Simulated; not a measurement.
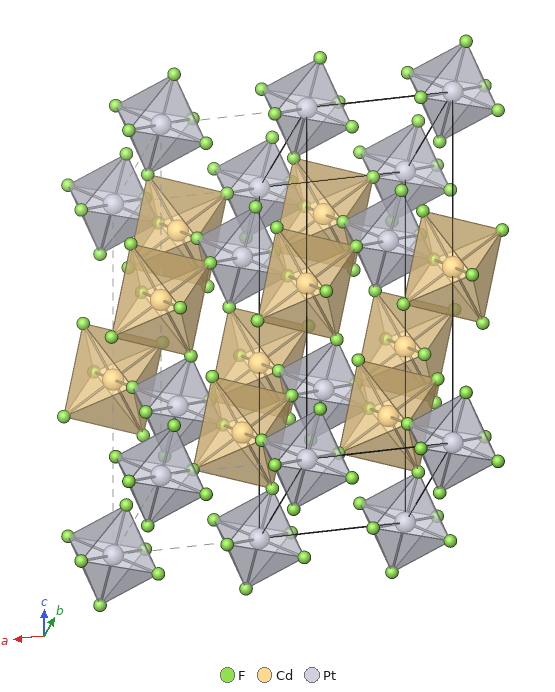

The image is a polyhedral drawing of a crystal, viewed from a general direction. Shown are 2×1×1 repeats of the conventional unit cell, one of them outlined in solid lines. Some neighbours outside the box are added.

Cell dimensions are a = 5.18 Å, b = 5.18 Å, c = 14.80 Å, α = 90.00°, β = 90.00°, γ = 120.00°.

The composition is CdPtF6.

Question: Lattice type?

Answer: Rhombohedral (trigonal R) lattice; the crystal system is trigonal.

Question: What is the coordination of F?

Answer: Each F has one Cd and one Pt in a bent arrangement (about 2.2 Å to Cd, 1.9 Å to Pt).

Question: What lies around Cd?

Answer: Each Cd has six F in a distorted octahedral arrangement at about 2.2 Å.

Question: Does the bonding give isolated units, chains, sheets or a framework?

Answer: The bonds build a three-dimensional framework.

Question: What are the polyhedra, and do they share corners, edges or faces?

Answer: The polyhedra are CdF6 octahedra and PtF6 octahedra; they share corners.

The model is a structure as deposited in the Crystallography Open Database, scaled to 103.8 % of the listed volume; its atoms and cell weren't optimised. The program was used for an electronic-structure calculation on it.

At this level of theory the cell isn't at rest (compressed, at 6 GPa), so its distances can differ from those at equilibrium, the more so the softer the solid.

The run behind this (8 atoms in its input) needed 84 s on one thread (processor not recorded). The program was a development build.
